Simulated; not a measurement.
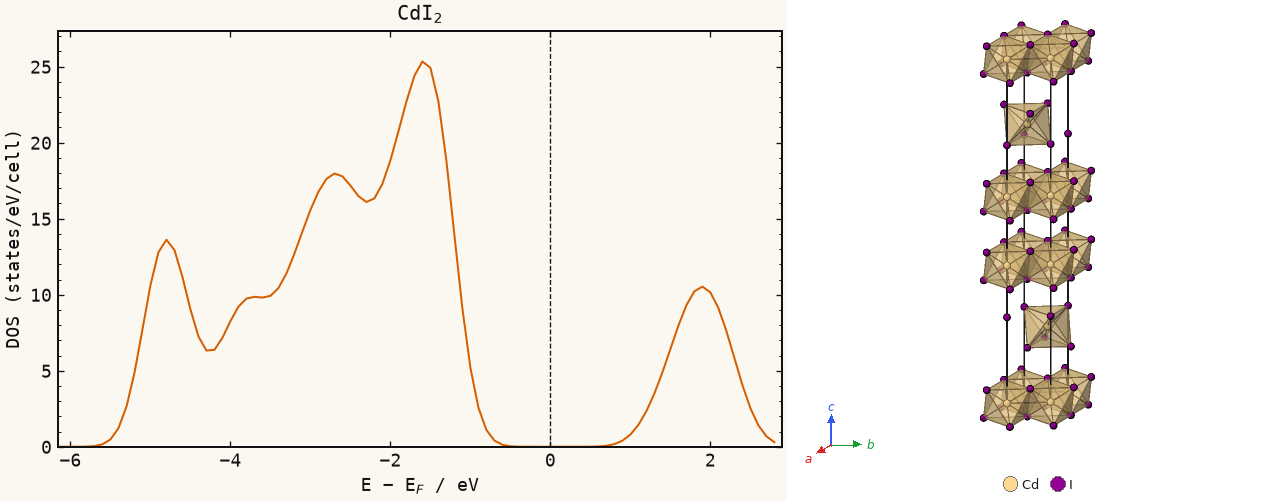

Density of states, beside the structure. Energies are counted from the Fermi level. The DOS curve is built from the levels of the k mesh with Gaussians 0.55 eV wide, which also blur the band edges; ripples of that width can come from the mesh.

System: CdI₂, space group P-3m1, 15 atoms in the cell, relaxed with r2SCAN+rVV10.

Space group P-3m1 (No. 164). a = 4.249 Å, b = 4.249 Å, c = 34.431 Å, α = 90.00°, β = 90.00°, γ = 120.00°
```json
{"atom": "Cd", "site": "2d", "symmetry": "3m.", "x": "0.6667", "y": "0.3333", "z": "0.8000"}
{"atom": "Cd", "site": "2c", "symmetry": "3m.", "x": "0.0000", "y": "0.0000", "z": "0.4000"}
{"atom": "Cd", "site": "1a", "symmetry": "-3m.", "x": "0.0000", "y": "0.0000", "z": "0.0000"}
{"atom": "I", "site": "2d", "symmetry": "3m.", "x": "0.6667", "y": "0.3333", "z": "0.9501"}
{"atom": "I", "site": "2d", "symmetry": "3m.", "x": "0.6667", "y": "0.3333", "z": "0.1501"}
{"atom": "I", "site": "2d", "symmetry": "3m.", "x": "0.3333", "y": "0.6667", "z": "0.4499"}
{"atom": "I", "site": "2d", "symmetry": "3m.", "x": "0.6667", "y": "0.3333", "z": "0.3501"}
{"atom": "I", "site": "2c", "symmetry": "3m.", "x": "0.0000", "y": "0.0000", "z": "0.7501"}
```

Level of theory: PBE, built-in PAW set, no spin polarisation, no spin-orbit coupling, 12×12×2 k mesh, 420 eV cutoff, Fermi-Dirac smearing of 0.02 eV.

Metal or insulator, going by the density of states?

Answer. There is a gap; over the k points computed it is 2.28 eV (indirect; the smallest direct gap on the k mesh is 2.43 eV).

Where is the tallest peak of the filled states in the window?

Answer. Within the window shown, the tallest peak of the filled states lies 0.4 eV under the valence-band top, at about 25 states per eV and cell.

Spin-orbit coupling is left out, which matters for I. LDA, GGA and most meta-GGA functionals understate gaps. The cell comes from a database of computed structures, and whether it is the stable form of this composition wasn't checked.

The PBE band structure behind this (15 atoms in its input) needed 41 s of wall time on one NVIDIA H100 GPU, with 2 threads of AMD EPYC 7R13 (Zen 3). The host was shared with other jobs. The program was a development build.
